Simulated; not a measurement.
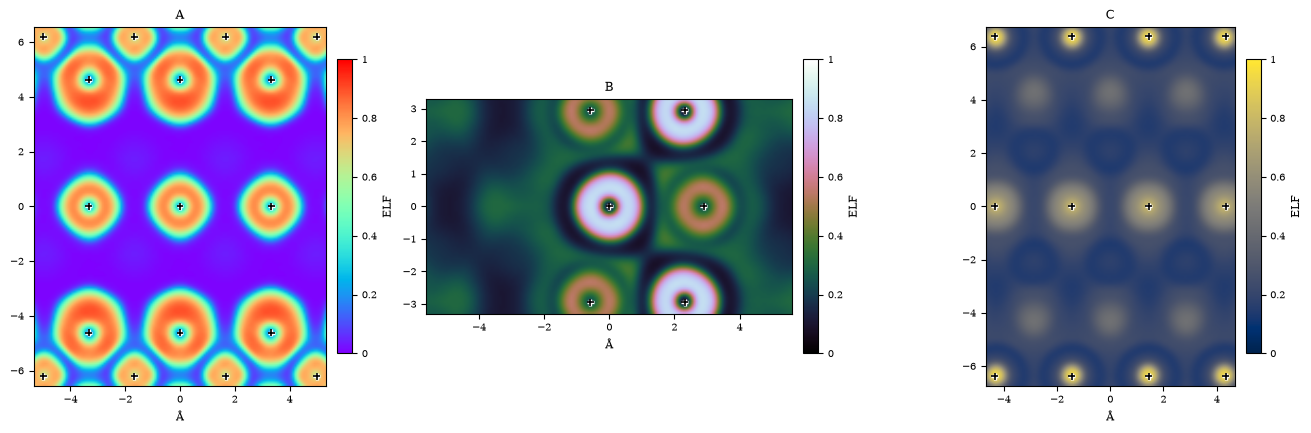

The ELF of 3 systems, each on a plane through atoms (crosses mark nuclei in the plane).

Computed with an electronic-structure code, DFT, PBE, PAW with the program's default frozen-core files, scalar-relativistic.

System 1: VCl2O, the (010) plane of the conventional cell. Space group Immm; a cell that goes back to a database of computed crystals (as listed there, or changed since), not necessarily the ambient phase; not relaxed (largest force 1.7 eV/Å); computed pressure about 14 GPa in this cell; computed without spin polarisation.

System 2: GdPd, the (110) plane of the cell of the magnetic structure. Space group Cmcm; computed pressure about 3 GPa in this cell; spin-polarised.

System 3: CuAu, the (010) plane of the conventional cell. Space group R-3m; a cell that goes back to a database of computed crystals (as listed there, or changed since), not necessarily the ambient phase; computed without spin polarisation.

```cif
data_structure
_symmetry_space_group_name_H-M 'P 1'
_symmetry_Int_Tables_number 1
_cell_length_a 2.8861
_cell_length_b 2.8861
_cell_length_c 12.7685
_cell_angle_alpha 90.000
_cell_angle_beta 90.000
_cell_angle_gamma 120.000
_cell_volume 92.11
loop_
_atom_site_label
_atom_site_type_symbol
_atom_site_fract_x
_atom_site_fract_y
_atom_site_fract_z
_atom_site_occupancy
Cu1 Cu 0.33333 0.66667 0.16667 1
Cu2 Cu 0.00000 0.00000 0.50000 1
Cu3 Cu 0.66667 0.33333 0.83333 1
Au1 Au 0.00000 0.00000 0.00000 1
Au2 Au 0.66667 0.33333 0.33333 1
Au3 Au 0.33333 0.66667 0.66667 1
```

Match each panel to its system.

Answer. Panel A is system 1, VCl2O: the plane holds V, Cl and O. V–Cl (2.29 Å): the ELF peaks at about 0.85 in the valence shell of Cl, 0.8 Å from its nucleus, and is about 0.45 at the midpoint. Panel B is system 2, GdPd: the plane holds Gd and Pd. Gd–Pd (2.90 Å): the ELF is about 0.20 at the midpoint: no localised pair shows between them. Panel C is system 3, CuAu: the plane holds Cu and Au. Cu–Cu (2.89 Å): the ELF is about 0.20 at the midpoint: no localised pair shows between them.

Time and hardware: 3 timed runs behind this (inputs of 2 to 4 atoms) took 6.3 to 82 s of wall time each, on 1 to 2 threads of Arm Neoverse V1. Launch command of the longest: `dft run input.yaml --threads 2 --pin off --max-ram 6144MiB --backend cpu --events-out ev --progress --plain --runs-dir out`. The hosts were shared, so the times are rough. The program was a development build.
